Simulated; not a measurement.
# SrCl$_{2}$: what the fields show

The calculation's input:

```
crystal:
  lattice:
    - [6.971, 0.0, 0.0]
    - [0.0, -6.971, 0.0]
    - [0.0, 0.0, -6.971]
  atoms:
    - { symbol: Sr, position: [0.0, 0.5, 0.5] }
    - { symbol: Sr, position: [0.5, 0.0, 0.5] }
    - { symbol: Sr, position: [0.5, 0.5, 0.0] }
    - { symbol: Sr, position: [0.0, 0.0, 0.0] }
    - { symbol: Cl, position: [0.25, 0.25, 0.25] }
    - { symbol: Cl, position: [0.75, 0.75, 0.25] }
    - { symbol: Cl, position: [0.75, 0.25, 0.75] }
    - { symbol: Cl, position: [0.25, 0.75, 0.75] }
    - { symbol: Cl, position: [0.75, 0.75, 0.75] }
    - { symbol: Cl, position: [0.25, 0.25, 0.75] }
    - { symbol: Cl, position: [0.25, 0.75, 0.25] }
    - { symbol: Cl, position: [0.75, 0.25, 0.25] }
basis:
  ecutwfc: 420
kpoints:
  mp_grid: { grid: [4, 4, 4] }
hamiltonian:
  xc: pbesol
scf:
  occupations: { method: gaussian, width: 0.05 }
output:
  forces: true
  stress: true
  eigenvalues: true
  write_density: true
  write_potential: true
  elf: true
  volumetric_format: npy
```

Run with:

```sh
dft run input.yaml --threads 2 --pin off --max-ram 2560MiB --backend cpu --events-out ev --progress --plain --runs-dir out
```

Below, planes, directions and counts refer to the conventional cell (a = 6.97 Å, b = 6.97 Å, c = 6.97 Å, α = 90.00°, β = 90.00°, γ = 90.00°).

Space group Fm-3m.

The calculation used DFT PBEsol, scalar-relativistic, plane waves, PAW.

The density is the valence pseudo-density of a PAW calculation; it isn't the true density close to the nuclei.

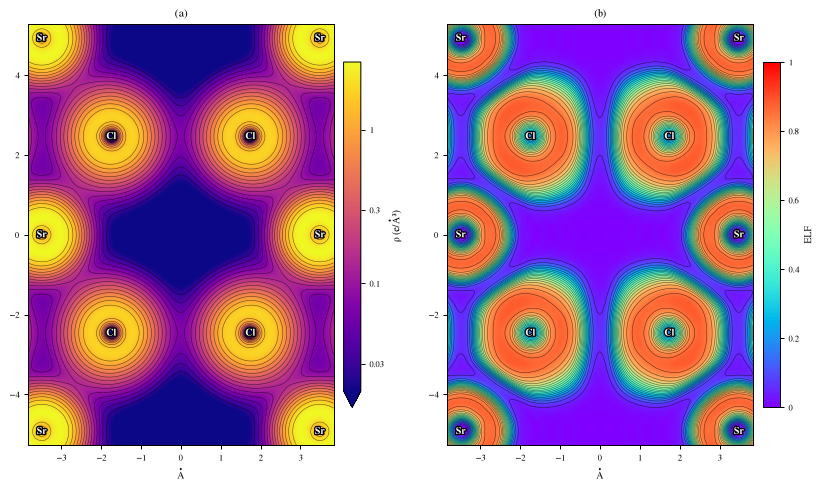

Figure 1. (a) valence pseudo-density; (b) electron localisation function on the (011) plane of the conventional cell.

Q: What does the map show?

A: Atoms in the plane: Sr and Cl. Sr–Cl (3.02 Å): ρ at the midpoint is about 0.14 e/Å³; the ELF peaks at about 0.90 in the valence shell of Cl, 0.8 Å from its nucleus, and drops to about 0.05 between the two atoms; an ionic contact with no shared pair. Between the atoms the lowest density in this plane is 0.003 e/Å³. The features right at Sr lie inside the PAW spheres, where the map follows smoothed inner orbitals and isn't to be read closely.

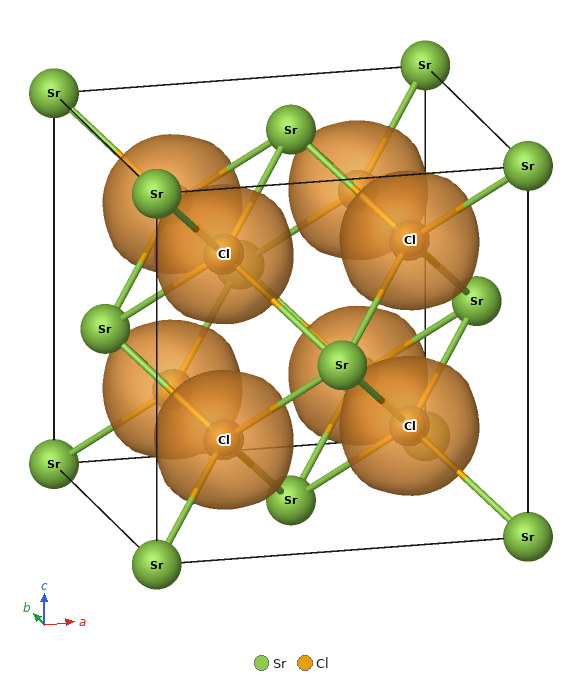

Figure 2. Isosurface of the electron localisation function at 0.65 (orange), seen slightly off an axis. Core shells and regions of very low density are left out. Sticks mark near contacts.

Q: What do the ELF domains correspond to?

A: At this value the surface marks out eight regions wrapped around Cl (the valence shell of each), counted in one cell of 12 atoms. Any copies at cell faces, edges or corners count once.

Q: Metal or insulator at this level of theory?

A: It is gapped, with a Kohn–Sham gap of 5.2 eV at the computed k-points (the band edges may lie off the mesh, which would make the gap smaller).

The PBEsol single point behind this (12 atoms in its input) took 19 s of wall time on 2 threads (processor not recorded). The program was a development build.
